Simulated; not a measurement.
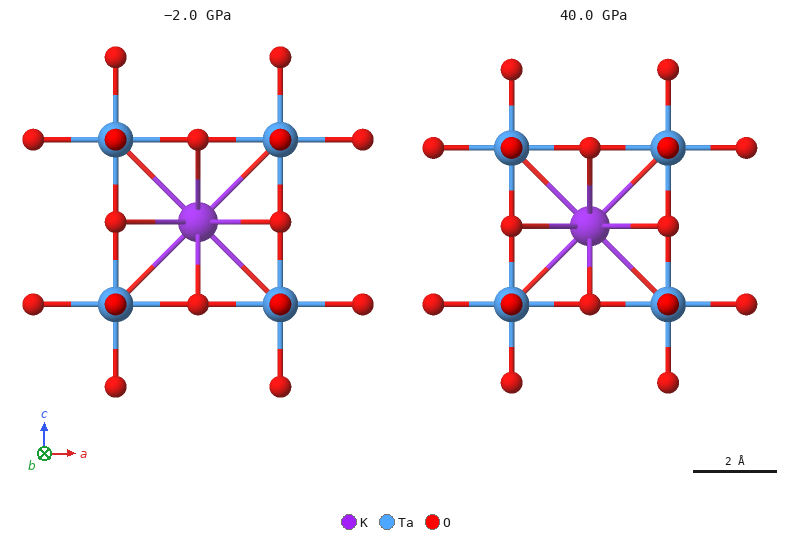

Solid KTaO₃ (set up in Pm-3m), relaxed (cell and atoms) at several target pressures. The picture shows the first and the last member. Style: ball-and-stick. Shown: the cell of the calculation, along the b axis.

Computed with an electronic-structure code: DFT PBEsol, scalar-relativistic, plane waves, PAW. (plane-wave cutoff 420 eV; k-point mesh 8 × 8 × 8; occupations gaussian; smearing width 0.02 eV; no spin polarisation; cell and atoms relaxed; force threshold 0.008 eV/Å)

| pressure (GPa) | volume (Å³/atom) | a (Å) | band gap (eV) |
| --- | --- | --- | --- |
| −2.0 | 12.792 | 3.999 | 2.11 |
| 0.0 | 12.662 | 3.986 | 2.14 |
| 2.0 | 12.534 | 3.972 | 2.16 |
| 5.0 | 12.362 | 3.954 | 2.19 |
| 10.0 | ? | ? | ? |
| 20.0 | 11.660 | 3.878 | 2.30 |
| 40.0 | 10.965 | 3.799 | 2.41 |

Question: Estimate the missing row from the others, and compare with the calculation.

Answer: Murnaghan's form V = V₀(1 + B′P/B₀)^(−1/B′), with V₀ = 12.662 Å³ from the row at zero pressure, fits the other rows with B₀ = 201 GPa and B′ = 4.31 (largest miss 0.005 Å³). At 10.0 GPa it gives 12.662 × (1 + 4.31 × 10.0/201)^(−1/4.31) = 12.104 Å³ per atom. The calculation gives 12.109 Å³/atom (a = 3.927 Å). The estimate is 0.005 Å³/atom too low. For the gap a parabola through the rows 0.0, 2.0, 5.0 gives 2.24 eV, and the calculation 2.23 eV (semilocal gaps, lower than measured ones as a rule). From the first member to the last: K–Ta 3.463 → 3.290 Å, K–O 2.828 → 2.686 Å, O–Ta 2.000 → 1.899 Å.

The whole series:

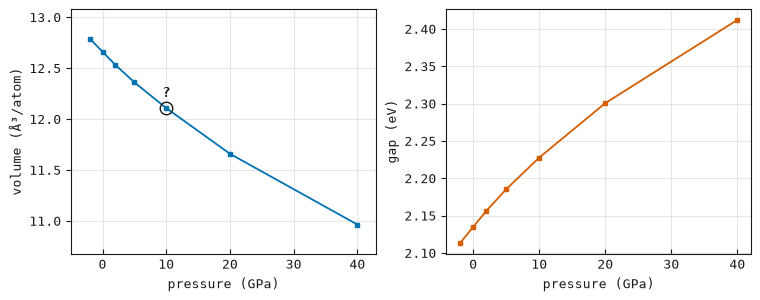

Cost: 7 of the runs behind this (inputs of 5 atoms) needed 7.8 to 16 s of wall time each (median 12 s), on one thread of AMD EPYC 7R43 (Zen 3) or Arm Neoverse V1. For example: PBEsol cell relaxation, 16 s. Launch command: `dft run input.yaml --threads 1 --pin off --max-ram 2560MiB --backend cpu --events-out ev --progress --plain --runs-dir out`. The hosts were shared, and the program was a development build.
